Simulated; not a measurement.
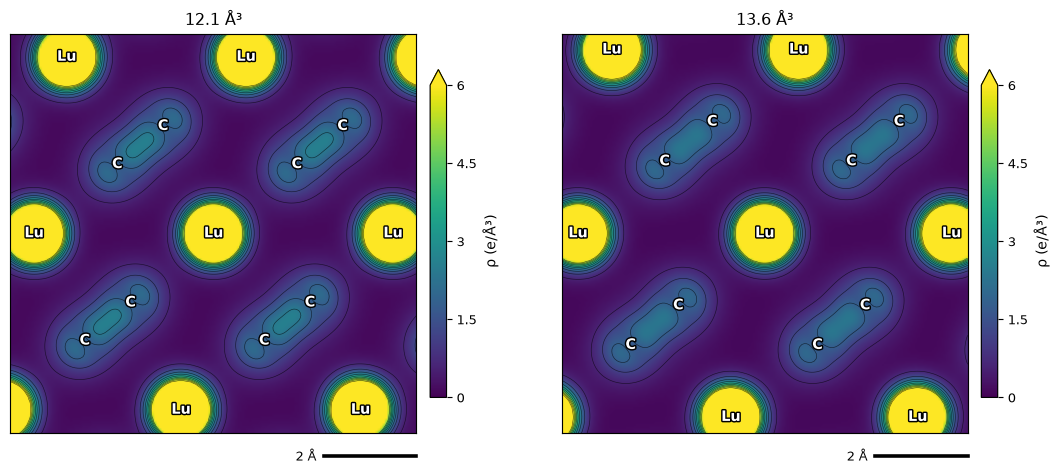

LuC2. The valence pseudo-density of cells scaled evenly to different volumes (given per atom above each panel), on the (001) plane of each (indices in the axes of the cell below), at one length scale and on one colour scale.

A structure from a database of computed crystals, not necessarily the ambient phase.

The calculation used Kohn-Sham DFT of a periodic cell, PBE, built-in PAW.

In a PAW calculation such maps are meaningful between the atoms, not at the nuclei.

The largest cell:

```
CELL_PARAMETERS angstrom
-1.81792 1.81792 3.08836
1.81792 -1.81792 3.08836
1.81792 1.81792 -3.08836
ATOMIC_POSITIONS crystal
Lu 0.00000 0.00000 0.00000
C 0.39206 0.39206 0.00000
C 0.60794 0.60794 0.00000
```

| volume (Å³/atom) | C–C contact in the plane (Å) | ρ at its midpoint (e/Å³) | pressure (GPa) | 
| --- | --- | --- | --- |
| 12.07 | 1.281 | 2.592 | 10.7 | 
| 12.32 | 1.290 | ? | ? | 
| 13.61 | 1.333 | 2.335 | −8.4 | 

Q: What values belong in the row with question marks?

A: Over the known rows ln ρ falls by 2.01 per Å of C–C distance (the line through the two), which gives 2.546 e/Å³ at 1.290 Å; the calculation gives 2.545 e/Å³. For the pressure, a straight line in volume between the neighbouring rows gives 7.6 GPa; the calculation gives 6.7, lower because pressure rises ever faster on compression.

Run times: 3 timed runs behind this (PBE single point; inputs of 3 atoms) took 4.3 to 4.4 s of wall time each, on 2 threads of Arm Neoverse V1. Launch command: `dft run input.yaml --threads 2 --pin off --max-ram 5120MiB --backend cpu --events-out ev --progress --plain --runs-dir out`. The hosts were shared with other jobs. The program was a development build.
